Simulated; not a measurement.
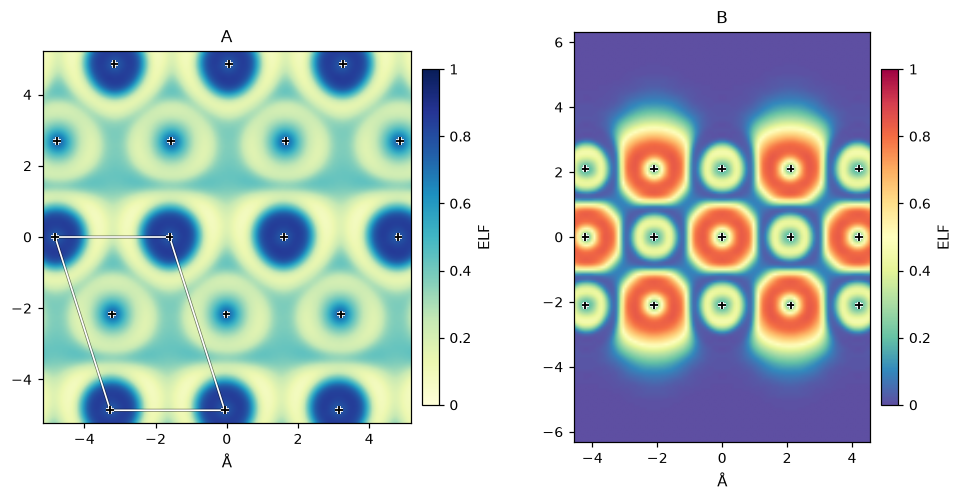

The ELF of 2 systems, each on a plane through atoms (crosses mark nuclei in the plane).

These are results of an electronic-structure code, DFT PBEsol, scalar-relativistic, plane waves, PAW, not measurements.

System 1: MgO (slab), the (11̄0) plane of the calculation cell, a cut from vacuum to vacuum. Not relaxed (largest force component 0.4 eV/Å).

```
CELL_PARAMETERS angstrom
2.97993 0.00000 0.00000
0.00000 2.97993 0.00000
0.00000 0.00000 19.21426
ATOMIC_POSITIONS crystal
Mg 0.50000 0.50000 0.39034
O 0.00000 0.00000 0.39034
Mg 0.00000 0.00000 0.50000
O 0.50000 0.50000 0.50000
Mg 0.50000 0.50000 0.60966
O 0.00000 0.00000 0.60966
```

System 2: HfNi, the (010) plane of the conventional cell. Space group P2₁/m; a generated structure, not necessarily the stable one; computed without spin polarisation.

```xyz
4
Lattice="3.2015 0.0000 -0.2654 0.0000 4.0237 0.0000 -1.1410 0.0000 4.9761" Properties=species:S:1:pos:R:3 pbc="T T T"
Hf    0.3405    3.0177    3.4880
Hf    1.7199    1.0059    1.2227
Ni    1.9886    1.0059    3.9001
Ni    0.0719    3.0177    0.8106
```

**Which map belongs to which system?**

Panel A is system 2, HfNi: the plane holds Hf and Ni. Hf–Ni (2.69 Å): the ELF is about 0.30 at the midpoint. Panel B is system 1, MgO: the plane holds Mg and O. Mg–O (2.11 Å): the ELF peaks at about 0.85 in the valence shell of O, 0.7 Å from its nucleus, and is about 0.35 at the midpoint (an ionic contact with no shared pair).

Of two timed runs behind this (inputs of 4 to 6 atoms), the shorter took 14 s of wall time and the longer 38 s, on 1 to 2 threads of Arm Neoverse V1 or Intel Xeon Platinum 8488C (Sapphire Rapids). Of these: PBEsol single point, 14 s on one thread. Launch command of the longer: `dft run input.yaml --threads 2 --pin off --max-ram 5120MiB --backend cpu --events-out ev --progress --plain --runs-dir out`. The hosts were shared with other jobs. The program was a development build.
